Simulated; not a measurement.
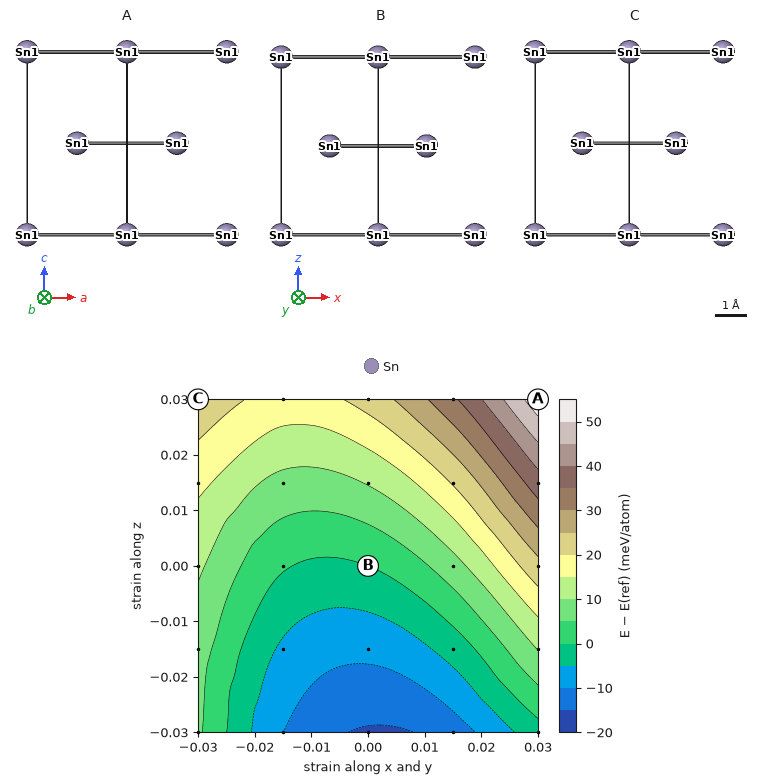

Energy scan for solid Sn (I4/mmm), in which the cell is strained equally along x and y and separately along z, with the atoms kept at their fractional coordinates. x, y and z are the Cartesian axes of the input. The map is interpolated between the computed points (dots). The lettered frames are marked on it. Style: ball-and-stick. Shown: the conventional cell (2 times the calculation's cell), repeated 2 × 2 × 1 with one cell outlined, along the b axis. Lengths and directions refer to the drawn axes.

All numbers below come from an electronic-structure code, DFT PBE, scalar-relativistic, plane waves, PAW. Set-up: plane-wave cutoff 420 eV; k-point mesh 20 × 20 × 20; occupations gaussian; smearing width 0.15 eV; no spin polarisation. Energies (free energies at the smearing named) are counted from the cell as listed in its source, which wasn't relaxed.

### Describe the energy landscape.

In pairs of (strain along x and y; strain along z): the lowest computed point lies at (0.000, −0.030) (−15.6 meV/atom), the highest at (0.030, 0.030) (53.2 meV/atom). It lies on the edge of the grid, so the true minimum may be outside the range scanned. The pressure runs from −4.3 GPa at (0.030, 0.030) to 2.7 GPa at (−0.030, −0.030). The frames lie at A (0.030, 0.030): 53.2 meV/atom, B (0.000, 0.000): 0.0 meV/atom, C (−0.030, 0.030): 23.4 meV/atom.

Cost: 25 of the runs behind this (PBE single point) needed 12 to 23 s of wall time each (median 17 s), on one thread of Intel Xeon Platinum 8259CL (Skylake/Cascade Lake). Launch command: `dft run input.yaml --threads 1 --pin off --max-ram 2560MiB --backend cpu --events-out ev --progress --plain --runs-dir out`. The hosts were shared, and the program was a development build.
